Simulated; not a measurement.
## Run report: MnAl₂₃As₂₄, geometry relaxation (part 4 of 4)

Continued. System: MnAl₂₃As₂₄ (defect cell, 48 atoms in the cell). Method: DFT PBE, scalar-relativistic, plane waves, PAW, spin-polarised; cutoff 420 eV, 2×2×2 k-mesh, Gaussian smearing of 0.01 eV, collinear spins. The structure derives from a Materials Project entry. It belongs to a series of runs on one base structure; here: Mn on a Al site (b), charge +0, atoms relaxed at the host's cell, started again with a moment of 2 μB.

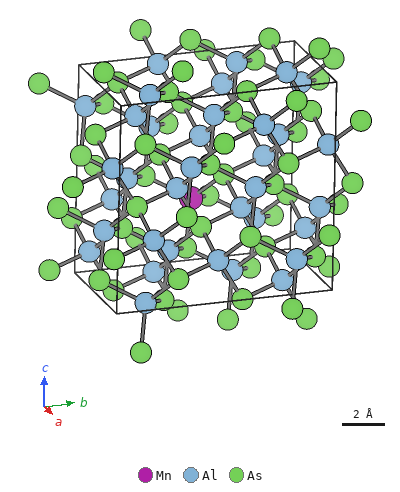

*The geometry at step 2 of the log (ball-and-stick view of the cell of the calculation, seen slightly off an axis; bonded neighbours outside the cell are drawn too).*

**Key numbers**

- outcome: converged
- electrons treated: 444
- free energy: −132830.0179 eV
- Fermi energy: 6.331 eV
- gap on the k-point mesh: none (metallic)
- net moment of the cell: 4.00 μB
- integrated absolute moment: 4.81 μB
- final volume: 1127.39 Å³
- largest force (length of the vector) at the end: 0.008 eV/Å
- wall time: 3.9 min (CPU time 15 min)
- peak memory: 4.9 GiB

Hardware used: 4 threads of Arm Neoverse V1. The machine was shared with other jobs. The program was a development build.
